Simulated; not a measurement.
# ZnNi3C (Pm-3m): convergence with ecutrho ratio

Aim: find how far ecutrho ratio must go before the results for ZnNi3C settle, at PBEsol. This setting moves, with any that are tied to it; all else stays.

All numbers are computed with an electronic-structure code; they aren't measurements. Logs are shortened: lines on timing, memory, paths and dates and some standing lists are left out, and cuts for length are marked.

## (1) Starting point

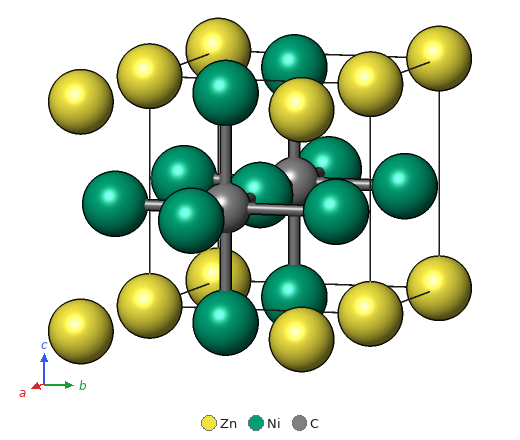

The structure, seen slightly off an axis (zinc yellow, nickel teal, carbon grey).

The cell comes from a database or a generator and needn't be the stable form of this composition.

## (2) With ecutrho ratio 4

The input, input.yaml:

```yaml
crystal:
  lattice:
    - [3.766253, 0.0, 0.0]
    - [0.0, 3.766253, 0.0]
    - [0.0, 0.0, 3.766253]
  atoms:
    - { symbol: Zn, position: [0.0, 0.0, 0.0] }
    - { symbol: Ni, position: [0.5, 0.0, 0.5], spin: 1.0 }
    - { symbol: Ni, position: [0.5, 0.5, 0.0], spin: 1.0 }
    - { symbol: Ni, position: [0.0, 0.5, 0.5], spin: 1.0 }
    - { symbol: C, position: [0.5, 0.5, 0.5] }
hamiltonian:
  xc: pbesol
  pseudopotentials: { kind: paw, level: accurate }
magnetization:
  spin_polarized: true
kpoints:
  mp_grid: { grid: [6, 6, 6] }
scf:
  occupations: { method: fermi_dirac, width: 0.1 }
output:
  forces: true
  stress: true
  eigenvalues: true
basis:
  ecutrho_ratio: 4
```

Potentials or basis: built-in PAW earlier set.

Run with:

```sh
$ dft run input.yaml --threads 2 --pin off --max-ram 5632MiB --backend cpu --events-out ev --progress --plain --runs-dir out
```

Wall time 47 s (2 threads of Intel Xeon at 2.50GHz (Skylake/Cascade Lake), shared host); peak memory 0.78 GiB.

Results:

* Free energy: -25107.0610 eV
* Pressure: -7.4 GPa
* Band gap on the k mesh: none (metal or under the smearing width)
* Net moment: 0.00 μB per cell
* Absolute moment: 0.00 μB per cell

## (3) With ecutrho ratio 5

Changes to input.yaml since step 2:

```diff
@@ -25,2 +25,2 @@
 basis:
-  ecutrho_ratio: 4
+  ecutrho_ratio: 5
```

Potentials or basis: built-in PAW earlier set.

Run with:

```sh
$ dft run input.yaml --threads 2 --pin off --max-ram 5632MiB --backend cpu --events-out ev --progress --plain --runs-dir out
```

Wall time 51 s (2 threads of Intel Xeon at 2.50GHz (Skylake/Cascade Lake), shared host); peak memory 0.81 GiB.

What came out:

```yaml
Free_energy: -25107.0610 eV
Pressure: -7.4 GPa
Band_gap_on_the_k_mesh: none (metal or under the smearing width)
Net_moment: 0.00 μB per cell
Absolute_moment: 0.00 μB per cell
```

## (4) With ecutrho ratio 6

Changes to input.yaml since step 3:

```diff
@@ -25,2 +25,2 @@
 basis:
-  ecutrho_ratio: 5
+  ecutrho_ratio: 6
```

Run with:

```sh
$ dft run input.yaml --threads 2 --pin off --max-ram 5632MiB --backend cpu --events-out ev --progress --plain --runs-dir out
```

Run time: 50 s. Hardware: 2 threads of Intel Xeon at 2.50GHz (Skylake/Cascade Lake), shared host; peak memory 0.85 GiB.

What came out:

```yaml
Free_energy: -25107.0610 eV
Pressure: -7.4 GPa
Band_gap_on_the_k_mesh: none (metal or under the smearing width)
Net_moment: 0.00 μB per cell
Absolute_moment: 0.00 μB per cell
```

## (5) With ecutrho ratio 8

Changes to input.yaml since step 4:

```diff
@@ -25,2 +25,2 @@
 basis:
-  ecutrho_ratio: 6
+  ecutrho_ratio: 8
```

Run with:

```sh
$ dft run input.yaml --threads 2 --pin off --max-ram 5632MiB --backend cpu --events-out ev --progress --plain --runs-dir out
```

Run time: 57 s. Hardware: 2 threads of Intel Xeon at 2.50GHz (Skylake/Cascade Lake), shared host; peak memory 0.97 GiB.

It converged, with:

* Free energy: -25107.0610 eV
* Pressure: -7.4 GPa
* Band gap on the k mesh: none (metal or under the smearing width)
* Net moment: 0.00 μB per cell
* Absolute moment: 0.00 μB per cell

## (6) With ecutrho ratio 10

Changes to input.yaml since step 5:

```diff
@@ -25,2 +25,2 @@
 basis:
-  ecutrho_ratio: 8
+  ecutrho_ratio: 10
```

Potentials or basis: built-in PAW earlier set.

Run with:

```sh
$ dft run input.yaml --threads 2 --pin off --max-ram 5632MiB --backend cpu --events-out ev --progress --plain --runs-dir out
```

It took 56 s on 2 threads of Intel Xeon at 2.50GHz (Skylake/Cascade Lake), shared host; peak memory 1.1 GiB.

The run converged. Its results:

```
Free energy            : -25107.0610 eV
Pressure               : -7.4 GPa
Band gap on the k mesh : none (metal or under the smearing width)
Net moment             : 0.00 μB per cell
Absolute moment        : 0.00 μB per cell
```

## (7) With ecutrho ratio 12

Changes to input.yaml since step 6:

```diff
@@ -25,2 +25,2 @@
 basis:
-  ecutrho_ratio: 10
+  ecutrho_ratio: 12
```

Potentials or basis: built-in PAW earlier set.

Run with:

```sh
$ dft run input.yaml --threads 2 --pin off --max-ram 5632MiB --backend cpu --events-out ev --progress --plain --runs-dir out
```

What it wrote:

```text
Warning: RAYON_NUM_THREADS=2 ignored (pool sized by the plan → 2); use --threads N
Engine: dft, x86_64-unknown-linux-gnu
Pseudopotentials: kind: paw, level: accurate
Pseudopotential: Zn, paw, valence charge 20, recommended cutoff 800 eV (high), Zn.paw
Pseudopotential: Ni, paw, valence charge 18, recommended cutoff 1080 eV (high), Ni.paw
Pseudopotential: C, paw, valence charge 4, recommended cutoff 800 eV (normal), C.paw#accurate
Functional definition: PBEsol
  exchange = pbesol_x
  correlation = pbesol_c
Crystal: 5 atoms, lattice volume = 53.423 Å³
Basis set: ecut = 1080 eV, 4337 PW (Γ), exchange–correlation on 144×144×144 points (8 copies of the dense FFT grid, shifted against one another)
Bands: 49, of which v1, the nominal top of the filled ones, is band 39 counted from 1 (38 counted from 0)
Symmetry: 48 space group operations
Space group: Pm-3m (ITA 221), of the structure as read, at distance tolerance 3.8e-5 Å
Magnetic group: BNS 221.92 (UNI 1594), of the structure as read, at distance tolerance 3.8e-5 Å
k-points: 20 of 216
Non-local potential: Zn, projectors of the file, l = 0: 3, l = 1: 3, l = 2: 3, l = 3: 1
Non-local potential: Ni, projectors of the file, l = 0: 3, l = 1: 3, l = 2: 3, l = 3: 2, l = 4: 1
Non-local potential: C, projectors of the file, l = 0: 2, l = 1: 2, l = 2: 2, l = 3: 1, l = 4: 1
PAW form: soft (Blöchl's): semilocal exchange-correlation on the pseudo side does not see the compensation charge
PAW frozen core: Zn, regenerated for the run's functional, and the local potential with it (the file was generated under x = pbe(κ = 0.804, μ = 0.2195149727645171), c = pbe(β = 0.06672455060314922))
PAW frozen core: Ni, regenerated for the run's functional, and the local potential with it (the file was generated under x = pbe(κ = 0.804, μ = 0.2195149727645171), c = pbe(β = 0.06672455060314922))
PAW frozen core: C, regenerated for the run's functional, and the local potential with it (the file was generated under x = pbe(κ = 0.804, μ = 0.2195149727645171), c = pbe(β = 0.06672455060314922))
PAW one-centre angular grid: Zn, 590 points (default); XC on 64 Gauss nodes
PAW one-centre angular grid: Ni, 590 points (default); XC on 64 Gauss nodes
PAW one-centre angular grid: C, 194 points (default); XC on 64 Gauss nodes
[... 16 lines left out ...]
SCF iter  10: F=—  HF=-25107.061042 eV  |F-HF|=—  |Δ(HF+E_count)|=   4.69e-7  Δρ=1.00e-5 (↑1.00e-5 ↓6.58e-6)  dr2=8.24e-8  dr2_m=1.60e-8  M=-0.000 μB ∫|m|=0.000 μB  β_m=0.88  ethr=6.44e-9  ⟨swp⟩=2.0  Hψ=2554  notcnv=0  defer=98
SCF iter  11: F=—  HF=-25107.061042 eV  |F-HF|=—  |Δ(HF+E_count)|=   1.22e-8  Δρ=2.80e-6 (↑1.55e-6 ↓2.80e-6)  dr2=4.34e-9  dr2_m=6.11e-10  M=-0.000 μB ∫|m|=0.000 μB  β_m=0.90  ethr=1.06e-10  ⟨swp⟩=2.0  Hψ=2810  notcnv=0  defer=98
SCF iter  12: F=-25107.061042 eV  HF=-25107.061042 eV  |F-HF|=4.27e-9  |Δ(HF+E_count)|=  1.27e-10  Δρ=1.59e-6 (↑1.59e-6 ↓1.39e-6)  dr2=3.84e-9  dr2_m=1.54e-11  M=-0.000 μB ∫|m|=0.000 μB  ethr=5.57e-12  ⟨swp⟩=7.3  Hψ=7233  notcnv=0
SCF 1 converged in 12 iterations: F = -25107.061042 eV  dr2 = 3.84e-9
WARN: the starting moments were not kept: the SCF closed with an absolute magnetisation of 1.0e-5 μB, where they sum to 3 μB in size (3 sites). That is at most 0.1 of that sum. Measured as dr2_m measures the in/out step, that magnetisation stands 5.3e-11 eV from none, at or under the dr2_threshold of 1.0e-7 eV: it is no larger than a step whose dr2_m would equal this threshold. The system may hold no moment; this SCF shows only that its start led to no more than that. To try another start: raise the starting moments (crystal.atoms[].spin, magnetization.per_species, magnetization.initial_magnetization, or on a non-collinear deck that types none of these the spinor_matrix: blocks that start its atoms; where the total moment is fixed, keep their sum and leave initial_magnetization as it is; typed ones take the place of any that the run laid by itself, positive ones on a crystal's lanthanoids without a Hubbard term where scf.initial_density.shell_occupations: [] is typed) or, if the notice of its spin-set hold's release reads "site moments contracting" or "site moments show no strong build", lengthen the hold (scf.mixing.spin_hold: { on: { confirm: 4 } }). Each may lead to a state that holds a moment. A second SCF, from the converged charge density, with the starting moments and any scf.initial_density.shell_occupations laid on it anew, would have followed, and was not run: the deck does not ask for one (magnetization.retry_lost_moments is false, the default). To let it run, set magnetization.retry_lost_moments: true and run the deck again, where that key's refused combinations let it; where memory then withholds it, that run's warning says so.
SCF converged after 12 iterations
Magnetization: -0.0000 μB (39.0000 up, 39.0000 down)
Absolute magnetization: 0.0000 μB (∫|ρ↑−ρ↓|, with the PAW one-centre terms)
Spin contamination: 0.0000 ħ² per cell (⟨S²⟩ above its minimum at these occupations)
Per-site moments (μB) at R_I (Å): [(9.660751917309955e-8, 1.0985465023352234), (-2.6741417447750976e-6, 0.77678968125), (-2.674141744842114e-6, 0.77678968125), (-2.67414174482961e-6, 0.77678968125), (-1.4296772174416854e-6, 0.77678968125)]
Free energy (F): -25107.061042 eV
Harris-Foulkes:  -25107.061042 eV  (|F-HF|=4.27e-9)
Internal energy: -25106.945095 eV  (E = F + TS)
E sigma→0 (E₀):  -25107.003068 eV
Entropy (-TS):   -0.115947 eV (-23.189 meV/atom)
Fermi energy:    16.556709 eV
--- Per-component energies (eV) ---
  E_band       = -1391.389625
  E_kinetic    = 2741.861589
  E_local      = -17907.155110  (includes V_loc(G=0)·N_el)
  E_nonlocal   = 2592.172442
  E_hartree    = 6362.346868
  E_xc         = -675.943327
  E_vxc        = -882.223797  (∫ρ·V_xc dr)
  E_paw        = -5797.912057  (= ΣΔE_a, less E_core_relax)
  E_vpaw       = -660.732448  (= ΣTr[D̂ρ^β], less what the cores' own moments, if any, meet on the grid)
  E_core_relax = -0.000146  (the energy of the cores' relaxation)
  E_aug_tail   = -0.000020  (compensation charges beyond the density's cutoff)
  E_ewald      = -12423.141636
  E_core_change = 0.826302  (= ΣΔE_core)
  E_smearing   = -0.115947  (= −TS)
  E_closure    = -0.000000  (closes the sum)
  Σ components = -25107.061042   (vs F -25107.061042, Δ=0.00e0)
--- Forces (eV/Å), atoms counted from 1 ---
  atom   1  Zn     0.00000000     0.00000000     0.00000000
  atom   2  Ni    -0.00000000    -0.00000000     0.00000000
  atom   3  Ni    -0.00000000    -0.00000000    -0.00000000
  atom   4  Ni     0.00000000    -0.00000000     0.00000000
  atom   5  C      0.00000000    -0.00000000     0.00000000
  max |Σ_I F_I| component: 1.70e-28 eV/Å
--- Stress (GPa, compression-positive) ---
       -7.444947      -0.000000       0.000000
       -0.000000      -7.444947       0.000000
        0.000000       0.000000      -7.444947
  P = ⅓ Tr σ = -7.4449 GPa (-74.449 kbar)
--- Band table (eV; the first three rows and the last of 40) ---
  k-point 0 ↑: bands = ["-108.9561", "-86.5153", "-86.5011", "-86.5011", "-63.2748", "-63.2748", "-63.2748", "-47.5016", "-47.5016", "-47.5016", "-46.8423", "-46.8423", "-46.8423", "-46.8342", "-46.8342", "-46.8342", "2.7303", "9.2960", "9.4327", "9.4327", "9.6153", "9.6153", "9.6153", "12.9675", "12.9675", "12.9675", "13.1898", "13.1898", "13.1898", "13.8965", "13.8965", "14.8001", "14.8001", "15.2815", "15.2815", "15.2815", "15.7778", "15.7778", "15.7778", "16.0627", "19.2413", "21.0938", "21.0938", "21.0938", "22.4867", "22.4867", "28.5126", "28.5126", "28.5126"]
  k-point 1 ↑: bands = ["-108.9561", "-86.5145", "-86.5019", "-86.5011", "-63.2748", "-63.2748", "-63.2748", "-47.5013", "-47.5013", "-47.5011", "-46.8430", "-46.8419", "-46.8419", "-46.8348", "-46.8348", "-46.8343", "2.9138", "9.3046", "9.4595", "9.5452", "9.6083", "9.6083", "9.6269", "12.0185", "12.6186", "12.6186", "13.2024", "13.4441", "13.4441", "13.7765", "14.0208", "14.7985", "15.0155", "15.2359", "15.2359", "15.2477", "15.7780", "15.9659", "15.9739", "15.9739", "19.3255", "20.3816", "21.2872", "21.2872", "22.6063", "24.0119", "27.2080", "27.5835", "27.5835"]
  k-point 2 ↑: bands = ["-108.9561", "-86.5123", "-86.5041", "-86.5011", "-63.2749", "-63.2748", "-63.2748", "-47.5008", "-47.5008", "-47.4999", "-46.8445", "-46.8407", "-46.8407", "-46.8366", "-46.8366", "-46.8346", "3.3472", "8.9435", "9.5127", "9.5927", "9.5927", "9.6504", "9.8345", "11.3236", "12.2999", "12.2999", "13.1041", "13.2293", "13.5603", "13.5603", "14.3444", "14.7882", "14.8695", "15.1276", "15.1276", "15.1784", "15.7060", "15.7784", "16.4532", "16.4532", "19.5087", "19.9476", "21.5901", "21.5901", "23.0163", "25.2867", "26.5259", "26.5625", "26.5625"]
  k-point 19 ↓: bands = ["-108.9561", "-86.5058", "-86.5058", "-86.5058", "-63.2749", "-63.2749", "-63.2749", "-47.5694", "-47.4641", "-47.4641", "-46.8704", "-46.8704", "-46.8704", "-46.8091", "-46.8091", "-46.8091", "5.3990", "8.8316", "8.8316", "8.8316", "9.8106", "9.8106", "10.1488", "10.1488", "10.1488", "11.6562", "14.3278", "14.3278", "14.3278", "14.3750", "14.3750", "14.3750", "15.0049", "15.0049", "15.0049", "15.5174", "15.5174", "15.8423", "15.8423", "15.8423", "18.0266", "18.0266", "18.0266", "19.0147", "27.0501", "27.0501", "27.0501", "29.7696", "33.7127"]
```

It took 55 s on 2 threads of Intel Xeon at 2.50GHz (Skylake/Cascade Lake), shared host; peak memory 1.2 GiB.

What came out:

```
Free energy            : -25107.0610 eV
Pressure               : -7.4 GPa
Band gap on the k mesh : none (metal or under the smearing width)
Net moment             : 0.00 μB per cell
Absolute moment        : 0.00 μB per cell
```

## (8) Summary

```
ecutrho ratio  energy less the tightest run, at zero smearing (meV/atom)  SCF cycles  CPU time (s)  peak memory (GiB)
            4                                                       0.00          12            71               0.78
            5                                                       0.00          12            76               0.81
            6                                                       0.00          12            80               0.85
            8                                                       0.00          12            82               0.97
           10                                                       0.00          12            86                1.1
           12                                                       0.00          12            89                1.2
```

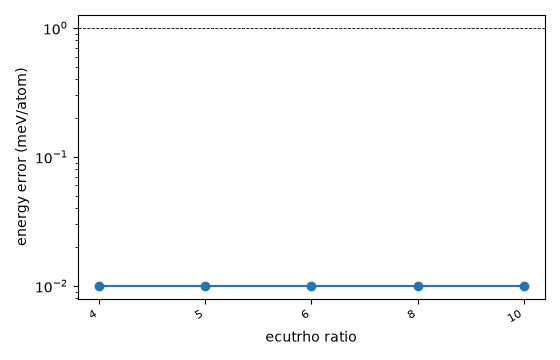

Size of the energy error against the tightest run, which is left out; errors under 0.01 meV/atom are drawn at 0.01, and the dashed line marks 1 meV/atom.

Against the tightest run, the energy stays within 1 meV/atom from 4 on. The tightest run that finished is the yardstick and may itself not be fully converged.

Caveats: the starting moments weren't kept.
